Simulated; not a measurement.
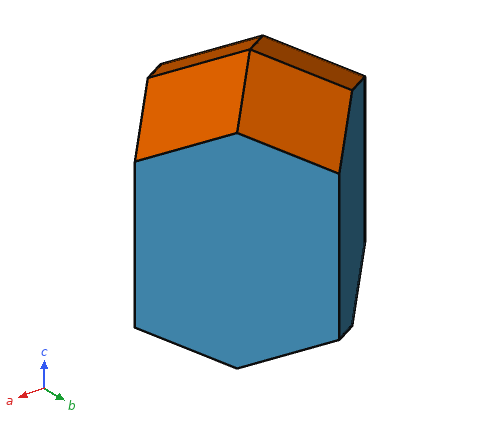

Crystal habit computed by the BFDH rule (growth rate of a face proportional to 1/d, systematic absences taken into account). This is a geometric estimate, not an energy calculation. Faces of one form share a colour. Cell of Co: space group P4_2/mnm (No. 136), a = 8.368 Å, b = 8.368 Å, c = 4.549 Å, α = 90.00°, β = 90.00°, γ = 90.00°. Source: coordinates from a relaxation with the program, DFT PBE, scalar-relativistic, plane waves, PAW. Forms under 0.4 % of the area are left out.

### Index the forms that can be seen.

blue: {110} (d = 5.92 Å, 66 % of the area); orange: {101} (d = 4.00 Å, 34 % of the area).

Timing: the PBE cell relaxation behind this (28 atoms in its input) took 15 min on 4 threads (processor not recorded). The program was a development build.
